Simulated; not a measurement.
Ca$_{8}$F$_{17}$ (cell with a defect)

```yaml
crystal:
  lattice:
    - [0.00000, -5.51176, -5.51176]
    - [-5.51176, -5.51176, 0.00000]
    - [-5.51176, 0.00000, -5.51176]
  atoms:
    - { symbol: Ca, position: [0.00050, 0.50706, 0.49419] }
    - { symbol: Ca, position: [0.00351, 0.99668, 0.50032] }
    - { symbol: Ca, position: [0.00066, 0.50696, 0.99911] }
    - { symbol: Ca, position: [0.00242, 0.99646, 0.00094] }
    - { symbol: Ca, position: [0.50398, 0.49179, 0.50259] }
    - { symbol: Ca, position: [0.50174, 0.99662, 0.50039] }
    - { symbol: Ca, position: [0.49571, 0.50694, 0.99911] }
    - { symbol: Ca, position: [0.50183, 0.99662, 0.00206] }
    - { symbol: F, position: [0.11977, 0.13185, 0.11841] }
    - { symbol: F, position: [0.12636, 0.62496, 0.12462] }
    - { symbol: F, position: [0.11985, 0.13182, 0.63092] }
    - { symbol: F, position: [0.15048, 0.62031, 0.61495] }
    - { symbol: F, position: [0.63237, 0.13183, 0.11821] }
    - { symbol: F, position: [0.61641, 0.62024, 0.14929] }
    - { symbol: F, position: [0.62802, 0.11986, 0.62646] }
    - { symbol: F, position: [0.61635, 0.62022, 0.61519] }
    - { symbol: F, position: [0.37526, 0.36864, 0.37371] }
    - { symbol: F, position: [0.37004, 0.89360, 0.36871] }
    - { symbol: F, position: [0.37518, 0.36861, 0.88316] }
    - { symbol: F, position: [0.36366, 0.87917, 0.87908] }
    - { symbol: F, position: [0.88464, 0.36877, 0.37381] }
    - { symbol: F, position: [0.88060, 0.87919, 0.36183] }
    - { symbol: F, position: [0.87327, 0.38434, 0.87157] }
    - { symbol: F, position: [0.88066, 0.87920, 0.87893] }
    - { symbol: F, position: [0.76351, 0.71320, 0.76208] }
```

The SCF solution may not be the lowest one; spin-polarised.

Computed with DFT PBE, scalar-relativistic, plane waves, PAW.

Core electrons are frozen (PAW), and the valence fields are smoothed inside the atomic spheres.

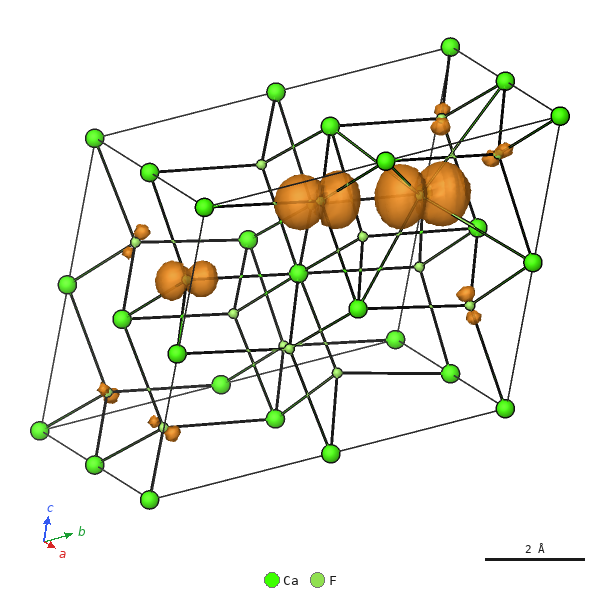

Figure 1. Isosurfaces of the spin density (up minus down) at +0.04 (orange) and −0.04 e/Å³ (purple), seen slightly off an axis. Sticks mark near contacts.

> Where is the spin, and how is it ordered?

The largest spin moments sit on F: +0.5 μB in one cell of 25 atoms, with smaller moments on other sites: F (up to +0.27 μB): with much of the spin spread outside that site. The cell of the calculation (25 atoms) carries 1.0 μB of net spin moment.

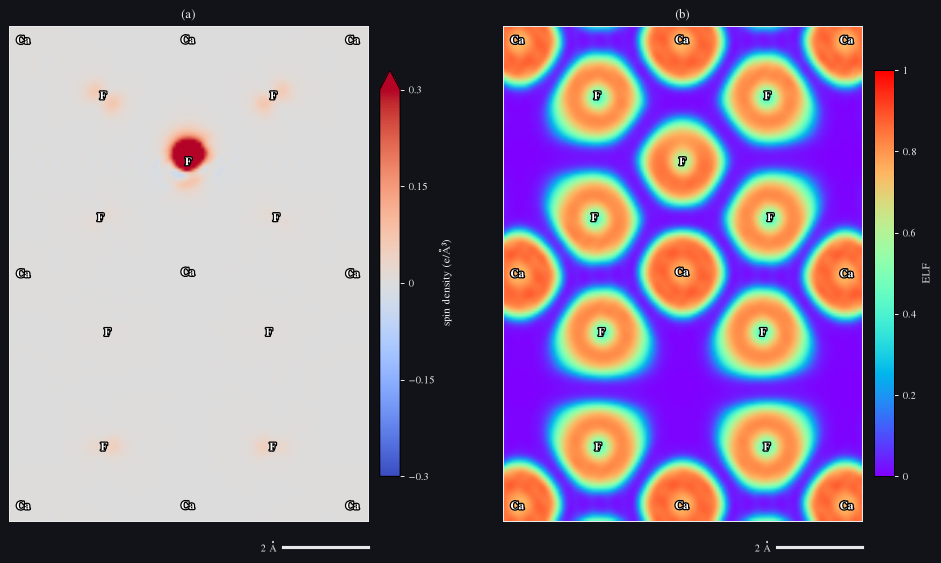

Figure 2. (a) spin density; (b) ELF on the (11̄0) plane of the calculation cell.

> Describe what can be read from this map.

- Atoms in the plane: Ca and F.
- Ca–F (2.25 Å): the ELF peaks at about 0.80 in the valence shell of F, 0.6 Å from its nucleus, and drops to about 0.05 between the two atoms; a closed-shell, largely ionic contact.
- Ca–F (2.30 Å): the ELF peaks at about 0.80 in the valence shell of F, 0.6 Å from its nucleus, and drops to about 0.05 between the two atoms; an ionic contact with no shared pair.
- Ca–F (2.36 Å): the ELF peaks at about 0.80 in the valence shell of F, 0.6 Å from its nucleus, and drops to about 0.05 between the two atoms (a closed-shell, largely ionic contact).
- Ca–F (2.41 Å): the ELF peaks at about 0.80 in the valence shell of F, 0.6 Å from its nucleus, and drops to about 0.05 between the two atoms; a largely ionic contact.
- Ca–F (2.43 Å): the ELF is about 0.05 at the midpoint (a closed-shell, largely ionic contact).
- The features right at Ca lie inside the PAW spheres, where the map follows smoothed inner orbitals and isn't to be read closely.

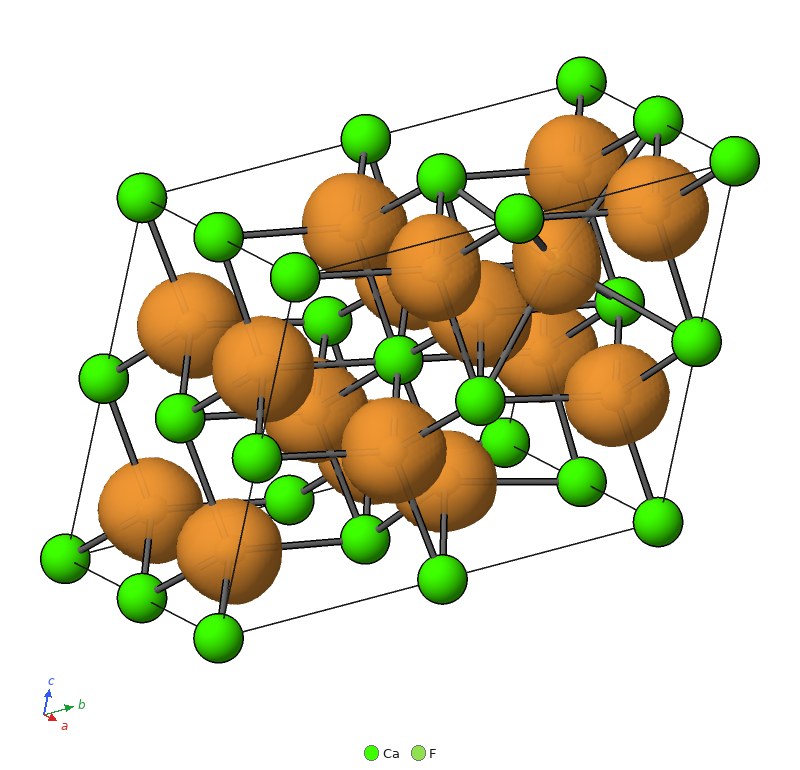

Figure 3. Isosurface of the ELF at 0.65 (orange), seen slightly off an axis. Only the valence region is drawn (cores and ρ < 0.01 e/Å³ removed). Sticks mark near contacts.

> Describe the localisation domains.

At this value the surface marks out 17 regions wrapped around F (the valence shell of each), counted in one cell of 25 atoms. Regions shared between cells count once.

Timing: the PBE relaxation behind this (25 atoms in its input) took 14 min on 4 threads of Intel Xeon at 2.5 GHz (Skylake/Cascade Lake), with a peak memory of 2.3 GiB. Command: `dft run input.yaml --threads 4 --pin off --max-ram 10240MiB --backend cpu --events-out ev --progress --plain --runs-dir out`. The host was shared with other jobs. The program was a development build.
